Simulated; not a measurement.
**NaNiO₂: single-point calculation (part 4 of 4)**

NaNiO₂ (8 atoms in the cell); DFT PBE+U, scalar-relativistic, plane waves, PAW, Ueff = 5 eV on Ni atom 2 d; Ueff = 5 eV on Ni atom 6 d, spin-polarised; cutoff 420 eV, 8×8×2 k-mesh, Gaussian smearing of 0.05 eV, collinear spins. The structure derives from an entry of the Crystallography Open Database. It belongs to a series of runs on one base structure; here: random orbitals: random, high filling.

Geometry of the input (Å; fractional positions):
```
2.6650  -1.4300  0.0000
2.6650  1.4300  0.0000
-3.9153  0.0000  10.4720
Na 0.5000  0.5000  0.2500
Ni 0.0000  0.0000  0.0000
O  0.2780  0.2780  0.3975
O  0.7220  0.7220  0.1025
Na 0.5000  0.5000  0.7500
Ni 0.0000  0.0000  0.5000
O  0.2780  0.2780  0.8975
O  0.7220  0.7220  0.6025
```

Output, continued:
```
--- Occupation matrices: 2 shells (run DFT+U table (all-electron-ortho-atomic); ε = 9.89e-3) ---
  Ni1 d_3D: site group C2h (2/m)
  Ni1 d_3D up     Tr n = 4.6489  λ = 0.664 0.991 0.998 0.998 0.999  [yz 0.70 (Eg 1.00) Bg(1.00) | 4× z2 0.25 (T2g 0.75) Ag(0.75)]
  Ni1 d_3D dn     Tr n = 3.5748  λ = 0.224 0.359 0.997 0.997 0.997  [xz 0.61 (Eg 1.00) Ag(1.00) | yz 0.66 (Eg 1.00) Bg(1.00) | 3× z2 0.33 (T2g 1.00) Ag(0.67)]
  specified occupation → Ni1 d_3D up: matrix, ‖Δ‖_F = 0.3109, Tr Δ = +0.2011, displaced = 0.2058, d_λ = 0.3109; orbital distance = 0.0000
  specified occupation → Ni1 d_3D dn: matrix, ‖Δ‖_F = 1.7657, Tr Δ = -1.5748, displaced = 1.9190, d_λ = 1.0547; orbital distance = 1.6300
  Ni5 d_3D: site group C2h (2/m)
  Ni5 d_3D up     Tr n = 3.5748  λ = 0.224 0.359 0.997 0.997 0.997  [xz 0.61 (Eg 1.00) Ag(1.00) | yz 0.66 (Eg 1.00) Bg(1.00) | 3× z2 0.33 (T2g 1.00) Ag(0.67)]
  Ni5 d_3D dn     Tr n = 4.6489  λ = 0.664 0.991 0.998 0.998 0.999  [yz 0.70 (Eg 1.00) Bg(1.00) | 4× z2 0.25 (T2g 0.75) Ag(0.75)]
  specified occupation → Ni5 d_3D up: matrix, ‖Δ‖_F = 1.7657, Tr Δ = -1.5748, displaced = 1.9190, d_λ = 1.0547; orbital distance = 1.6300
  specified occupation → Ni5 d_3D dn: matrix, ‖Δ‖_F = 0.3109, Tr Δ = +0.2011, displaced = 0.2058, d_λ = 0.3109; orbital distance = 0.0000
  Tr n, λ and their labels are of the run-group-symmetrised matrices; stabiliser: 8 of 16 elements of G0×{1,Θ} (closed), max defect 2.3e-5 at τ = 2.1e-3
```

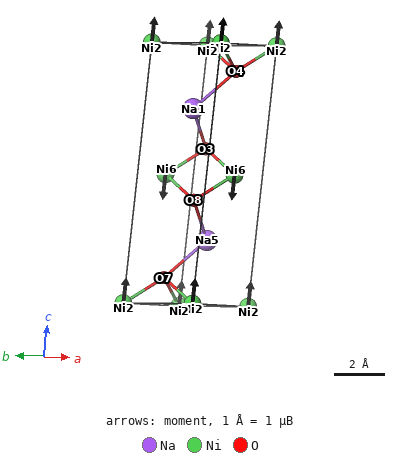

Fig. 1: Magnetic moments of the sites as black arrows (ball-and-stick view of the reduced cell, seen at an oblique angle; atoms are numbered from 1 in the order of the input); small moments hardly show. The run is collinear, so the axis drawn is arbitrary. Site moments: Ni2 (1.05 μB); Ni6 (−1.05 μB). They are counted near the atoms and needn't add up to the moment of the cell.

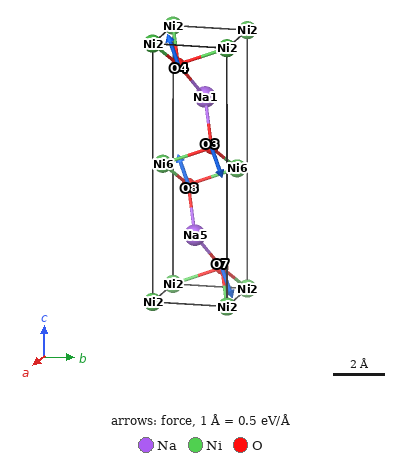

Fig. 2: Forces on the atoms as blue arrows (ball-and-stick view of the reduced cell, seen slightly off an axis; atoms are numbered from 1 in the order of the input). The largest act on all 4 O atoms (0.65 eV/Å). The geometry is not a stationary point of this energy.

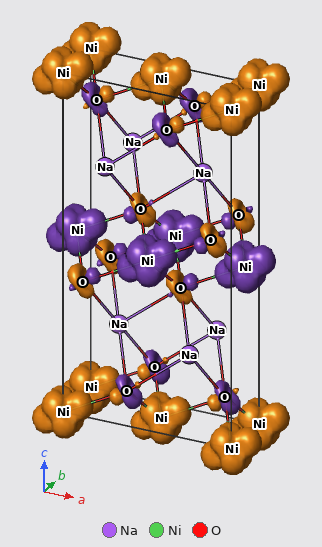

Fig. 3: Isosurfaces of the spin density at +0.08 (orange) and −0.08 e/Å³ (purple), seen slightly off an axis. Sticks mark near contacts. The outline is the cell set on symmetry axes of the magnetic structure. The cell of the calculation (8 atoms) carries 0.0 μB net. The fields are those of the smooth PAW valence density.

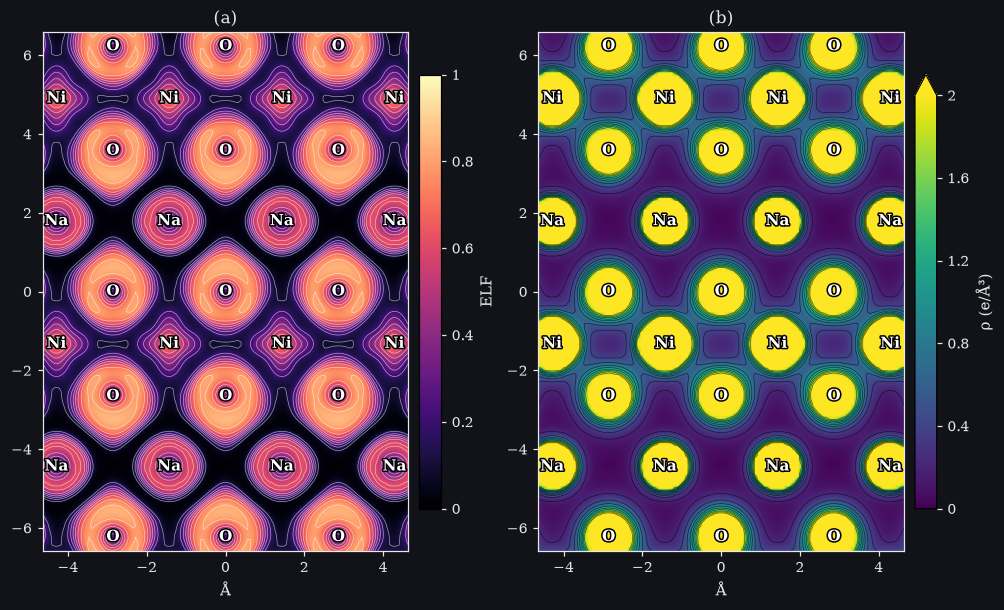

Fig. 4: (a) electron localisation function; (b) valence pseudo-density on the (101) plane of the conventional cell of the magnetic structure. The section cuts through Na, Ni and O sites. Ni–O (1.95 Å): the density is about 0.65 e/Å³ at the midpoint; the ELF is about 0.25 at the midpoint. Away from the nuclei the density in this plane falls to 0.03 e/Å³ at its lowest. The strong features right at Na and Ni lie inside the PAW spheres (semicore, d or f shells) and say nothing about bonding.

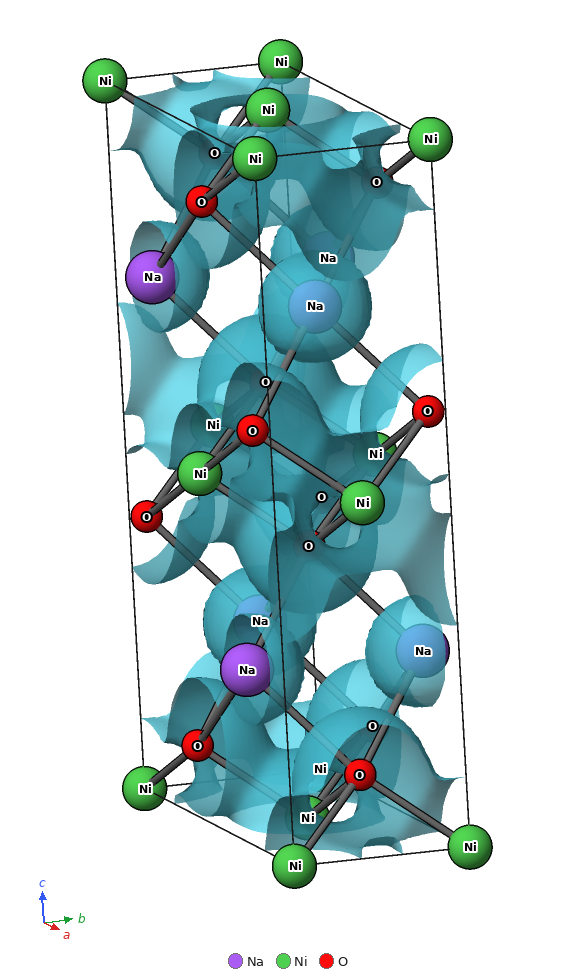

Fig. 5: Isosurface of the valence pseudo-density at 0.3 e/Å³ (cyan), seen slightly off an axis. Sticks mark near contacts. The outline is the cell set on symmetry axes of the magnetic structure. At this value the density is joined into sheets; it holds about 90 % of the electrons treated as valence (semicore included). It is pinched off along the Na–O (2.29 Å) and Na–O (2.34 Å) contacts. On the grid the lowest density along these lines, outside the cores, is 0.65 e/Å³ (Ni–O, 1.95 Å), 0.16 e/Å³ (Na–O, 2.29 Å), 0.38 e/Å³ (Ni–O, 2.17 Å) and 0.15 e/Å³ (Na–O, 2.34 Å).

Timing: the run behind this (8 atoms in its input) needed 99 s of wall time on 4 threads of Intel Xeon 6975P-C (Granite Rapids), with a peak memory of 1.9 GiB. Launch command: `dft run input.yaml --threads 4 --pin off --max-ram 6144MiB --backend cpu --events-out ev --progress --plain --runs-dir out`. The host was shared with other jobs. The program was a development build.
